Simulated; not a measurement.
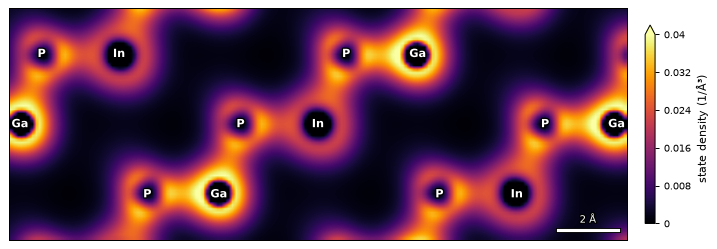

*InGaP2. Density of the Kohn–Sham states from −6.4 to −4.2 eV about the valence-band maximum (the lower third of the upper valence band), scaled to one electron a cell: a map on the (110) plane of the conventional cell.*

Space group R3m. The cell comes from a database of computed structures, not from a measurement.

The calculation used DFT PBE, scalar-relativistic, plane waves, PAW.

In a PAW calculation such maps are meaningful between the atoms, not at the nuclei.

Q: What is the character of these states?

A: Löwdin projections on the PAW files' atomic orbitals give P 3p (45 %), Ga 4s (20 %) and In 5s (20 %). In space (atomic cells sized by Bader volumes) the density divides as P about 55 %, In about 20 % and Ga about 20 %.

The run took 120 s on 2 threads of Arm Neoverse N1, with other jobs on the host, peak memory 1.1 GiB.
